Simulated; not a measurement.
System: AlGa₃N₄, space group P-43m (No. 215).

The given structure:
```yaml
crystal:
  lattice:
    - [0.00000, -4.46534, 0.00000]
    - [0.00000, 0.00000, -4.46534]
    - [8.93069, 0.00000, 0.00000]
  atoms:
    - { symbol: Al, position: [0.00000, 0.00000, 0.81385] }
    - { symbol: Al, position: [0.00000, 0.00000, 0.31385] }
    - { symbol: Ga, position: [0.50000, 0.00000, 0.06385] }
    - { symbol: Ga, position: [0.50000, 0.00000, 0.56385] }
    - { symbol: Ga, position: [0.00000, 0.50000, 0.06385] }
    - { symbol: Ga, position: [0.00000, 0.50000, 0.56385] }
    - { symbol: Ga, position: [0.50000, 0.50000, 0.81385] }
    - { symbol: Ga, position: [0.50000, 0.50000, 0.31385] }
    - { symbol: N, position: [0.24465, 0.75535, 0.19153] }
    - { symbol: N, position: [0.24465, 0.75535, 0.69153] }
    - { symbol: N, position: [0.75535, 0.24465, 0.19153] }
    - { symbol: N, position: [0.75535, 0.24465, 0.69153] }
    - { symbol: N, position: [0.24465, 0.24465, 0.93617] }
    - { symbol: N, position: [0.24465, 0.24465, 0.43617] }
    - { symbol: N, position: [0.75535, 0.75535, 0.93617] }
    - { symbol: N, position: [0.75535, 0.75535, 0.43617] }
```

Method: rigid opening of a crystal across a plane by lengthening cell vector c along the normal, one cut a cell, unrelaxed, by plane-wave density functional theory with PAW datasets, free energies less that of the undisturbed cell; scalar-relativistic. Level: r2SCAN, no spin polarisation.

wave cutoff 500 eV; k mesh 5×5×3; occupations Gaussian; smearing width 0.05 eV; k shift (0, 0, 0) (mesh steps); start relaxed; height of the cut 0 (fraction of cell vector c).

Predict the separation energy, traction and gap on the k mesh against opening. The opening takes the values −0.30, −0.15, 0.00, 0.25, 0.50, 0.75, 1.00, 1.50, 2.00, 3.00, 4.50, 6.00 Å.

The energy levels off at about 9870 mJ/m², the work of separating the two rigid halves, or 4940 mJ/m² for each new face on average. The energy rises on both sides of the starting structure, which is therefore the lowest of these points. The separation energy is 1062.4 mJ/m² at opening −0.30 Å and 9871.7 mJ/m² at 6.00 Å; the lowest computed point is at opening 0.00 Å (0.0 mJ/m²), and no other minimum shows. The traction goes from −72 GPa at opening −0.30 Å to 0 GPa at 6.00 Å, not monotonically, with a high of 75 GPa at 0.75 Å. The gap on the k mesh is closed at 4 of the 12 points and is largest, 2.823 eV, at −0.15 Å.

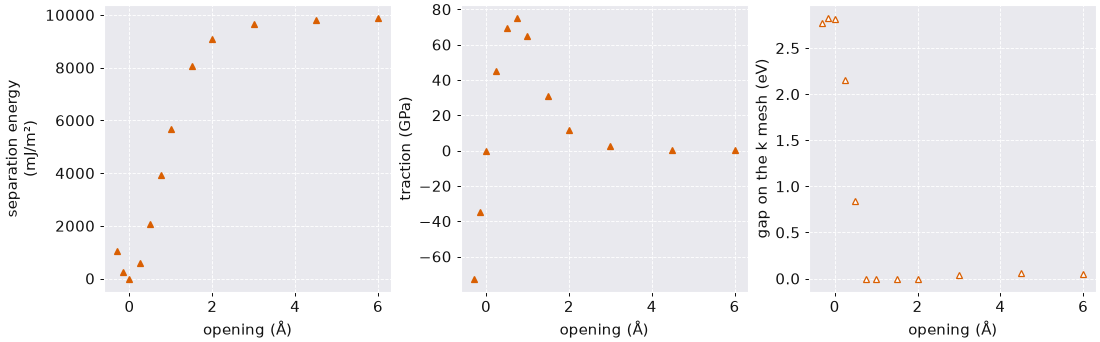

Limits of the calculation: gap closes along the scan on a mesh chosen for the insulator; no spin polarisation, a magnetic state may lie lower; odd k mesh can miss points on the zone edge.

Timing: 12 of the runs behind this (r2SCAN single point; inputs of 16 atoms) took 16 to 55 s of wall time each (median 26 s), on 2 threads of Intel Xeon Platinum 8259CL (Skylake/Cascade Lake). Launch command: `dft run input.yaml --threads 2 --pin off --max-ram 5120MiB --backend cpu --events-out ev --progress --plain --runs-dir out`. The hosts were shared, so the times are rough. The program was a development build.
